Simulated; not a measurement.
```
Ga N H
1.0
     0.00000    0.00000   -5.24317
     4.82756    2.78719    0.00000
     0.00000   -5.57438    0.00000
Ga N H
6 6 1
Direct
  0.49779 0.66678 0.66788
  0.49779 0.33252 0.00074
  0.49778 0.99965 0.33361
  0.99870 0.32766 0.32875
  0.99869 0.99965 0.67274
  0.99870 0.67165 0.00075
  0.12475 0.65956 0.66065
  0.12475 0.33975 0.00075
  0.12475 0.99965 0.34085
  0.61910 0.33512 0.33622
  0.61910 0.99965 0.66527
  0.61910 0.66418 0.00074
  0.84720 0.99966 0.00075
```

Spin-polarised.

All numbers below come from an electronic-structure code, DFT PBE, scalar-relativistic, plane waves, PAW.

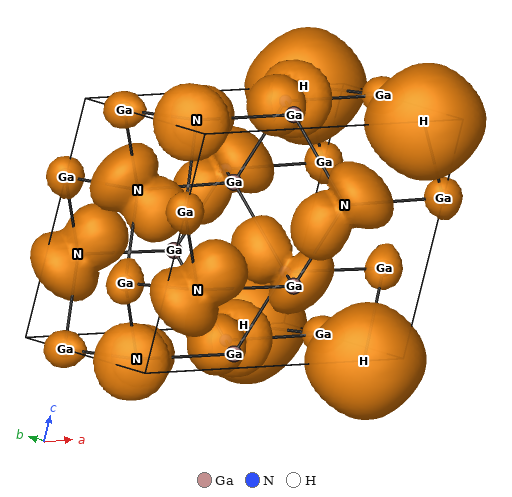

Ga$_{6}$HN$_{6}$ (cell with a defect). Isosurfaces of the magnetisation density (up minus down) at +0.008 (orange) and −0.008 e/Å³ (purple), seen slightly off an axis. Sticks mark near contacts.

The density is the valence pseudo-density of a PAW calculation; it isn't the true density close to the nuclei.

> Which atoms carry the moments, and with what signs?

The largest spin moments sit on H: +0.3 μB in one cell of 13 atoms, with smaller moments on other sites: N (up to +0.05 μB): with much of the spin spread outside that site. The cell of the calculation (13 atoms) carries 0.8 μB of net spin moment. Only one sign reaches the isovalue.

A run of the PBE relaxation behind this (13 atoms in its input) took 72 s of wall time on 4 threads of Arm Neoverse V1, with a peak memory of 0.63 GiB. Launch command: `dft run input.yaml --threads 4 --pin off --max-ram 8192MiB --backend cpu --events-out ev --progress --plain --runs-dir out`. The host was shared, and the program was a development build.
